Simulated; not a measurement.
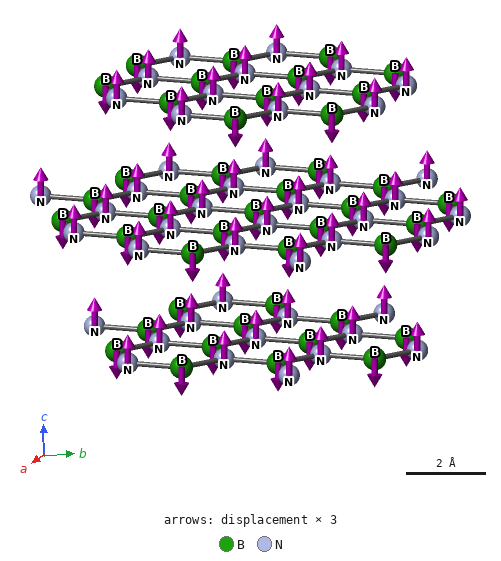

This is a relaxation of crystalline BN (set up in R3m). The starting structure is drawn; purple arrows show the displacements (the part carried along by the change of the cell is left out), magnified 3 times.

A ball-and-stick model of the atoms within 5.8 Å of the atom that moves most (axes of the conventional cell (3 times the calculation's cell)), seen slightly off an axis. Lengths and directions refer to the drawn axes.

Case: relaxed at 50 GPa.

All numbers below come from DFT PBE+D3(BJ), scalar-relativistic, plane waves, PAW. Set-up: plane-wave cutoff 420 eV; k-point mesh 12 × 12 × 12; occupations fixed; target pressure 50 GPa; no spin polarisation; cell and atoms relaxed; force threshold 0.001 eV/Å; at most 60 steps.

Question: Describe the change and its energy.

Answer: Over 14 accepted moves (16 points after the start) the energy rises by 0.165 eV per cell of the calculation. With the target pressure of 50 GPa, the enthalpy E + pV changes by −2.141 eV per cell of the calculation. Largest force component: 0.00015 eV/Å at the start, under 0.0001 eV/Å at the end. Pressure: 0.00 GPa at the start and 49.99 GPa at the end. The SCF was repeated twice at an unchanged geometry on a basis and grid sized afresh for the cell, which shifted the energy by 5.8 meV per cell of the calculation at most. The largest moves relative to the cell, 0.25 Å, are those of B and N atoms. Largest moves by element: B 0.25 Å, N 0.25 Å. Cell: a = b 2.506 → 2.460 Å (−1.8 %), c 9.882 → 6.026 Å (−39.0 %). Volume −41.2 %. Among the contacts that change: B–N 3.291 → 1.507 Å, B–N 1.447 → 1.507 Å. New near contacts form: B–N (3.29 → 1.51 Å). Bond angles that change, for instance: B–N–B 120.0° → 109.5°, N–B–N 120.0° → 109.5°. The space group (tolerance 0.01 Å) goes from R3m (No. 160) to F-43m (No. 216).

The PBE+D3(BJ) cell relaxation behind this (2 atoms in its input) took 2 min of wall time on one thread of Intel Xeon at 2.5 GHz (Skylake/Cascade Lake), with a peak memory of 0.34 GiB. Command: `dft run input.yaml --threads 1 --pin off --max-ram 3072MiB --backend cpu --events-out ev --progress --plain --runs-dir out`. The host was shared, and the program was a development build.
